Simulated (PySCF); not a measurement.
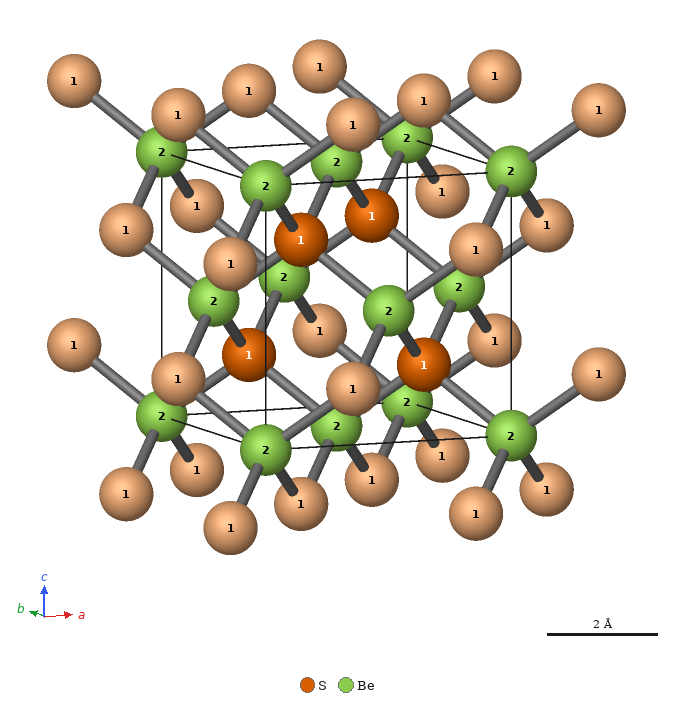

Fig. 1: The input geometry (ball-and-stick view of the cell 4 times as large as that of the calculation, set on its symmetry axes, seen slightly off an axis; neighbours outside the cell are drawn fainter; atoms are numbered from 1 in the order of the input). An atom can appear more than once, as a periodic image. Near neighbours in the periodic cell (some may lie outside the picture): S has 4 Be at 2.10 Å; Be has 4 S at 2.10 Å.

## Mp2 calculation of BeS

The run: mp2 calculation of BeS (F-43m, 2 atoms in the cell). Method and program: Hartree-Fock of a periodic cell in Gaussian orbitals, HF, pob-tzvp-rev2 (all-electron), MP2, no spin polarisation (PySCF 2.14.0).

The structure derives from an entry of the Crystallography Open Database.

**The input**
```python
import json
import numpy as np
from pyscf.pbc import gto, scf, dft, df
from pyscf.pbc.tools import pyscf_ase
import spglib
from ase import Atoms
from ase.io import read

conv = read('BeS.cif')
a, x, z = spglib.find_primitive((conv.cell[:], conv.get_scaled_positions(), conv.numbers), symprec=1e-4)
atoms = Atoms(z, cell=a, scaled_positions=x, pbc=True)
cell = pyscf_ase.cell_from_ase(atoms)
cell.basis = 'pob-tzvp-rev2'
cell.exp_to_discard = 0.1
cell.precision = 1e-08
cell.max_memory = 5040  # MB
cell.verbose = 4
cell.build()

res = {}
kpts = cell.make_kpts([3, 3, 3])
mf = scf.KRHF(cell, kpts, exxdiv='ewald')
mf = mf.density_fit()
mf.with_df._cderi = 'cderi.h5'  # three-centre integrals saved by an earlier run on this cell, basis and mesh
mf.conv_tol = 1e-08
mf.max_cycle = 60

mf.kernel()
res.update(converged=bool(mf.converged), e_tot=mf.e_tot, nelec=cell.nelectron, nao=cell.nao, mesh=list(map(int, cell.mesh)), a=cell.lattice_vectors().tolist(), coords=cell.atom_coords().tolist(),
           mo_energy=[np.real(x).tolist() for x in mf.mo_energy], mo_occ=[np.real(x).tolist() for x in mf.mo_occ])
import h5py
print('fit functions by k pair:', sorted({v['0'].shape[0] for v in h5py.File(mf.with_df._cderi)['j3c'].values()}))
res.update(kpts=cell.get_scaled_kpts(kpts).tolist())
res['parts'] = {k: float(np.real(v)) for k, v in mf.scf_summary.items() if np.isscalar(v)}
json.dump(res, open('results.json', 'w'))
if not mf.converged:
    raise SystemExit('SCF not converged')

print('levels (eV)')
for i, kp in enumerate(res['kpts'][:40]):
    print('k %7.4f %7.4f %7.4f  ' % tuple(kp), ' '.join('%.3f' % (x * 27.211386) for x in res['mo_energy'][i][:15]))

# Mulliken populations
dm, s = np.asarray(mf.make_rdm1()), np.asarray(mf.get_ovlp())
sites = cell.aoslice_by_atom()[:, 2:]
tot = np.einsum('kij,kji->i', dm, s).real / len(kpts)
res['mulliken'] = [cell.atom_charge(i) - tot[a0:a1].sum() for i, (a0, a1) in enumerate(sites)]
print('Mulliken charges', np.round(res['mulliken'], 5))

from pyscf.pbc import mp
pt = mp.KMP2(mf, frozen=5)
pt.kernel(with_t2=False)
res.update(e_corr=pt.e_corr, e_ss=getattr(pt, 'e_corr_ss', None), e_os=getattr(pt, 'e_corr_os', None))
res['done'] = True
json.dump(res, open('results.json', 'w'))
```

**File BeS.cif**
```
data_BeS
_cell_length_a 4.85000000
_cell_length_b 4.85000000
_cell_length_c 4.85000000
_cell_angle_alpha 90.00000000
_cell_angle_beta 90.00000000
_cell_angle_gamma 90.00000000
_space_group_name_H-M_alt 'F-43m'
_space_group_name_Hall 'F -4 2 3'
_space_group_IT_number 216
loop_
_space_group_symop_operation_xyz
'x,y,z'
'y,-x,-z'
'-x,-y,z'
'-y,x,-z'
'x,-y,-z'
'y,x,z'
'-x,y,-z'
'-y,-x,z'
'z,x,y'
'-z,y,-x'
'z,-x,-y'
'-z,-y,x'
'-z,x,-y'
'z,y,x'
'-z,-x,y'
'z,-y,-x'
'y,z,x'
'-x,-z,y'
'-y,z,-x'
'x,-z,-y'
'-y,-z,x'
'x,z,y'
'y,-z,-x'
'-x,z,-y'
'x,y+1/2,z+1/2'
'y,-x+1/2,-z+1/2'
'-x,-y+1/2,z+1/2'
'-y,x+1/2,-z+1/2'
'x,-y+1/2,-z+1/2'
'y,x+1/2,z+1/2'
'-x,y+1/2,-z+1/2'
'-y,-x+1/2,z+1/2'
'z,x+1/2,y+1/2'
'-z,y+1/2,-x+1/2'
'z,-x+1/2,-y+1/2'
'-z,-y+1/2,x+1/2'
'-z,x+1/2,-y+1/2'
'z,y+1/2,x+1/2'
'-z,-x+1/2,y+1/2'
'z,-y+1/2,-x+1/2'
'y,z+1/2,x+1/2'
'-x,-z+1/2,y+1/2'
'-y,z+1/2,-x+1/2'
'x,-z+1/2,-y+1/2'
'-y,-z+1/2,x+1/2'
'x,z+1/2,y+1/2'
'y,-z+1/2,-x+1/2'
'-x,z+1/2,-y+1/2'
'x+1/2,y,z+1/2'
'y+1/2,-x,-z+1/2'
'-x+1/2,-y,z+1/2'
'-y+1/2,x,-z+1/2'
'x+1/2,-y,-z+1/2'
'y+1/2,x,z+1/2'
'-x+1/2,y,-z+1/2'
'-y+1/2,-x,z+1/2'
'z+1/2,x,y+1/2'
'-z+1/2,y,-x+1/2'
'z+1/2,-x,-y+1/2'
'-z+1/2,-y,x+1/2'
'-z+1/2,x,-y+1/2'
'z+1/2,y,x+1/2'
'-z+1/2,-x,y+1/2'
'z+1/2,-y,-x+1/2'
'y+1/2,z,x+1/2'
'-x+1/2,-z,y+1/2'
'-y+1/2,z,-x+1/2'
'x+1/2,-z,-y+1/2'
'-y+1/2,-z,x+1/2'
'x+1/2,z,y+1/2'
'y+1/2,-z,-x+1/2'
'-x+1/2,z,-y+1/2'
'x+1/2,y+1/2,z'
'y+1/2,-x+1/2,-z'
'-x+1/2,-y+1/2,z'
'-y+1/2,x+1/2,-z'
'x+1/2,-y+1/2,-z'
'y+1/2,x+1/2,z'
'-x+1/2,y+1/2,-z'
'-y+1/2,-x+1/2,z'
'z+1/2,x+1/2,y'
'-z+1/2,y+1/2,-x'
'z+1/2,-x+1/2,-y'
'-z+1/2,-y+1/2,x'
'-z+1/2,x+1/2,-y'
'z+1/2,y+1/2,x'
'-z+1/2,-x+1/2,y'
'z+1/2,-y+1/2,-x'
'y+1/2,z+1/2,x'
'-x+1/2,-z+1/2,y'
'-y+1/2,z+1/2,-x'
'x+1/2,-z+1/2,-y'
'-y+1/2,-z+1/2,x'
'x+1/2,z+1/2,y'
'y+1/2,-z+1/2,-x'
'-x+1/2,z+1/2,-y'
loop_
_atom_site_label
_atom_site_type_symbol
_atom_site_symmetry_multiplicity
_atom_site_Wyckoff_symbol
_atom_site_fract_x
_atom_site_fract_y
_atom_site_fract_z
_atom_site_occupancy
S1 S 4 c 0.2500000000 0.2500000000 0.2500000000 1
Be1 Be 4 a 0.0000000000 0.0000000000 0.0000000000 1
```

Machine: 4 threads of Arm Neoverse V1, 24 GiB of memory available, shared host.

Run as:
```bash
OMP_NUM_THREADS=4 python -u run.py > log
```

**What the program printed**
```
Discarded 0 diffused primitive functions, 0 contracted functions

PySCF version 2.14.0

[INPUT] verbose = 4
[INPUT] num. atoms = 2
[INPUT] num. electrons = 20
[INPUT] charge = 0
[INPUT] spin (= nelec alpha-beta = 2S) = 0
[INPUT] symmetry False subgroup None
[INPUT] Mole.unit = angstrom
[INPUT] Symbol           X                Y                Z      unit          X                Y                Z       unit  Magmom
[INPUT]  1 S      1.212500000000   1.212500000000   1.212500000000 AA    2.291292926035   2.291292926035   2.291292926035 Bohr   0.0
[INPUT]  2 Be     0.000000000000   0.000000000000   0.000000000000 AA    0.000000000000   0.000000000000   0.000000000000 Bohr   0.0

nuclear repulsion = -73.6336607699763
number of shells = 14
number of NR pGTOs = 51
number of NR cGTOs = 24
basis = pob-tzvp-rev2
ecp = {}
lattice vectors  a1 [0.000000000, 4.582585852, 4.582585852]
                 a2 [4.582585852, 0.000000000, 4.582585852]
                 a3 [4.582585852, 4.582585852, 0.000000000]
dimension = 3
low_dim_ft_type = None
Cell volume = 192.469
exp_to_discard = 0.1
rcut = 21.10297247177899 (nimgs = [4 4 4])
precision = 1e-08
pseudo = None
ke_cutoff = 3343404.0436524525
    = [5337 5337 5337] mesh (152016807753 PWs)

******** <class 'pyscf.pbc.scf.khf.KRHF'> ********
method = KRHF
initial guess = minao
damping factor = 0
level_shift factor = 0
DIIS = <class 'pyscf.scf.diis.CDIIS'>
diis_start_cycle = 1
diis_space = 8
diis_damp = 0
SCF conv_tol = 1e-08
SCF conv_tol_grad = None
SCF max_cycles = 60
direct_scf = True
direct_scf_tol = 1e-13

******** PBC SCF flags ********
N kpts = 27
Exchange divergence treatment (exxdiv) = ewald
    madelung (= occupied orbital energy shift) = 0.16674945187851725
    Total energy shift due to Ewald probe charge = -1/2 * Nelec*madelung = -1.66749451879
DF object = <pyscf.pbc.df.df.GDF object>
Set gradient conv threshold to 0.0001

******** <class 'pyscf.pbc.df.rsdf_builder._RSNucBuilder'> ********
mesh = [11 11 11] (1331 PWs)
ke_cutoff = 11.749476964270812
omega = 0.44500204907591434
exclude_d_aux = False
exclude_dd_block = True
j2c_eig_always = False
has_long_range = True
init E= -413.457720860148
  HOMO = 0.245836585688  LUMO = 0.528272548081  gap/eV = 7.68547
cycle= 1 E= -412.181205195714  delta_E= 1.28  |g|= 1.14  |ddm|=   18
  HOMO = 0.121598347  LUMO = 0.64300031354  gap/eV = 14.18807
cycle= 2 E= -412.196360223948  delta_E= -0.0152  |g|= 0.235  |ddm|= 2.28
  HOMO = 0.120940677727  LUMO = 0.653594153072  gap/eV = 14.49424
cycle= 3 E= -412.197301404833  delta_E= -0.000941  |g|= 0.057  |ddm|= 0.546
  HOMO = 0.120316927576  LUMO = 0.65612548715  gap/eV = 14.58009
cycle= 4 E= -412.197370117417  delta_E= -6.87e-05  |g|= 0.00658  |ddm|= 0.186
  HOMO = 0.120476816238  LUMO = 0.656263192372  gap/eV = 14.57949
cycle= 5 E= -412.197371049768  delta_E= -9.32e-07  |g|= 0.00117  |ddm|= 0.0324
  HOMO = 0.120414761361  LUMO = 0.656252949026  gap/eV = 14.58090
cycle= 6 E= -412.197371071451  delta_E= -2.17e-08  |g|= 0.000151  |ddm|= 0.00571
  HOMO = 0.120417016842  LUMO = 0.656256677501  gap/eV = 14.58094
cycle= 7 E= -412.197371071919  delta_E= -4.68e-10  |g|= 2.48e-05  |ddm|= 0.000841
  HOMO = 0.120416907358  LUMO = 0.656255819773  gap/eV = 14.58092
```

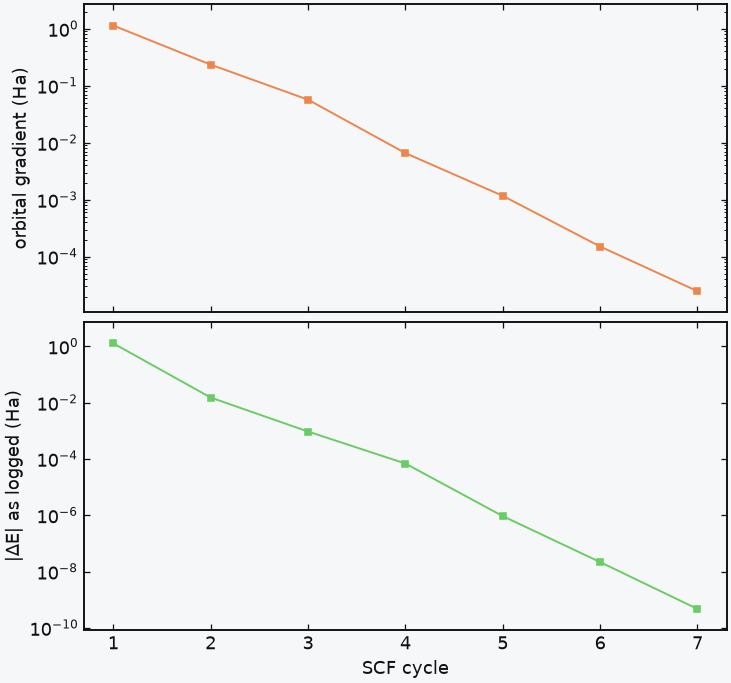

Fig. 2: Convergence of the self-consistent field: orbital gradient and size of the energy change against the SCF cycle. The residual falls at every step.

```
Extra cycle  E= -412.197371071937  delta_E= -1.81e-11  |g|= 1.07e-05  |ddm|= 0.000118
converged SCF energy = -412.197371071937
fit functions by k pair: [162]
levels (eV)
k  0.0000  0.0000  0.0000   -2487.741 -231.322 -168.017 -168.017 -168.017 -116.638 -15.903 3.277 3.277 3.277 17.858 29.298 29.298 29.298 31.668
k -0.0000 -0.0000  0.3333   -2487.741 -231.323 -168.016 -168.016 -168.013 -116.638 -14.397 -2.786 2.257 2.257 18.238 25.644 30.224 30.224 33.883
k -0.0000 -0.0000  0.6667   -2487.741 -231.323 -168.016 -168.016 -168.013 -116.638 -14.397 -2.786 2.257 2.257 18.238 25.644 30.224 30.224 33.883
k  0.0000  0.3333 -0.0000   -2487.741 -231.323 -168.016 -168.016 -168.013 -116.638 -14.397 -2.786 2.257 2.257 18.238 25.644 30.224 30.224 33.883
k  0.0000  0.3333  0.3333   -2487.741 -231.323 -168.014 -168.014 -168.013 -116.638 -13.883 -1.973 0.478 0.478 18.100 24.762 28.688 28.688 32.353
k  0.0000  0.3333  0.6667   -2487.741 -231.323 -168.015 -168.013 -168.013 -116.638 -13.071 -2.840 -2.114 0.891 19.815 26.671 27.645 30.021 31.115
k  0.0000  0.6667 -0.0000   -2487.741 -231.323 -168.016 -168.016 -168.013 -116.638 -14.397 -2.786 2.257 2.257 18.238 25.644 30.224 30.224 33.883
k  0.0000  0.6667  0.3333   -2487.741 -231.323 -168.015 -168.013 -168.013 -116.638 -13.071 -2.840 -2.114 0.891 19.815 26.671 27.645 30.021 31.115
k  0.0000  0.6667  0.6667   -2487.741 -231.323 -168.014 -168.014 -168.013 -116.638 -13.883 -1.973 0.478 0.478 18.100 24.762 28.688 28.688 32.353
k  0.3333  0.0000  0.0000   -2487.741 -231.323 -168.016 -168.016 -168.013 -116.638 -14.397 -2.786 2.257 2.257 18.238 25.644 30.224 30.224 33.883
k  0.3333  0.0000  0.3333   -2487.741 -231.323 -168.014 -168.014 -168.013 -116.638 -13.883 -1.973 0.478 0.478 18.100 24.762 28.688 28.688 32.353
k  0.3333  0.0000  0.6667   -2487.741 -231.323 -168.015 -168.013 -168.013 -116.638 -13.071 -2.840 -2.114 0.891 19.815 26.671 27.645 30.021 31.115
k  0.3333  0.3333  0.0000   -2487.741 -231.323 -168.014 -168.014 -168.013 -116.638 -13.883 -1.973 0.478 0.478 18.100 24.762 28.688 28.688 32.353
k  0.3333  0.3333  0.3333   -2487.741 -231.323 -168.016 -168.016 -168.013 -116.638 -14.397 -2.786 2.257 2.257 18.238 25.644 30.224 30.224 33.883
k  0.3333  0.3333  0.6667   -2487.741 -231.323 -168.015 -168.013 -168.013 -116.638 -13.071 -2.840 -2.114 0.891 19.815 26.671 27.645 30.021 31.115
k  0.3333  0.6667  0.0000   -2487.741 -231.323 -168.015 -168.013 -168.013 -116.638 -13.071 -2.840 -2.114 0.891 19.815 26.671 27.645 30.021 31.115
k  0.3333  0.6667  0.3333   -2487.741 -231.323 -168.015 -168.013 -168.013 -116.638 -13.071 -2.840 -2.114 0.891 19.815 26.671 27.645 30.021 31.115
k  0.3333  0.6667  0.6667   -2487.741 -231.323 -168.015 -168.013 -168.013 -116.638 -13.071 -2.840 -2.114 0.891 19.815 26.671 27.645 30.021 31.115
k  0.6667  0.0000  0.0000   -2487.741 -231.323 -168.016 -168.016 -168.013 -116.638 -14.397 -2.786 2.257 2.257 18.238 25.644 30.224 30.224 33.883
k  0.6667  0.0000  0.3333   -2487.741 -231.323 -168.015 -168.013 -168.013 -116.638 -13.071 -2.840 -2.114 0.891 19.815 26.671 27.645 30.021 31.115
k  0.6667  0.0000  0.6667   -2487.741 -231.323 -168.014 -168.014 -168.013 -116.638 -13.883 -1.973 0.478 0.478 18.100 24.762 28.688 28.688 32.353
k  0.6667  0.3333  0.0000   -2487.741 -231.323 -168.015 -168.013 -168.013 -116.638 -13.071 -2.840 -2.114 0.891 19.815 26.671 27.645 30.021 31.115
k  0.6667  0.3333  0.3333   -2487.741 -231.323 -168.015 -168.013 -168.013 -116.638 -13.071 -2.840 -2.114 0.891 19.815 26.671 27.645 30.021 31.115
k  0.6667  0.3333  0.6667   -2487.741 -231.323 -168.015 -168.013 -168.013 -116.638 -13.071 -2.840 -2.114 0.891 19.815 26.671 27.645 30.021 31.115
k  0.6667  0.6667  0.0000   -2487.741 -231.323 -168.014 -168.014 -168.013 -116.638 -13.883 -1.973 0.478 0.478 18.100 24.762 28.688 28.688 32.353
k  0.6667  0.6667  0.3333   -2487.741 -231.323 -168.015 -168.013 -168.013 -116.638 -13.071 -2.840 -2.114 0.891 19.815 26.671 27.645 30.021 31.115
k  0.6667  0.6667  0.6667   -2487.741 -231.323 -168.016 -168.016 -168.013 -116.638 -14.397 -2.786 2.257 2.257 18.238 25.644 30.224 30.224 33.883
Mulliken charges [-1.35712  1.35712]

******** <class 'pyscf.pbc.mp.kmp2.KMP2'> ********
nkpts = 27
nocc = 5
nmo = 19
with_df_ints = True
frozen orbitals = 5
E(KMP2) = -412.271612693572  E_corr = -0.0742416216352733
E(SCS-KMP2) = -412.271782325212  E_corr = -0.0744112532749944
E_corr(same-spin) = -0.0169369531007695
E_corr(oppo-spin) = -0.0573046685345038
```

**Results in brief**

```csv
quantity,value
outcome,converged
space group (tolerance 0.01 Å),F-43m (216)
electrons in bands,20
free energy,−11216.4619 eV
total energy,−11216.4619 eV
Fermi energy,3.277 eV
gap on the k-point mesh,14.58 eV
wall time,31 s (CPU time 67 s)
peak memory,0.3 GiB
```

**Remarks**

Points of doubt noted for this run: mesh coarse for exact exchange; small mesh and basis. The mesh needn't hold the band edges, so the true gap of this method can differ. The k-point mesh may be coarse for a cell of this size, so the results may not be converged.
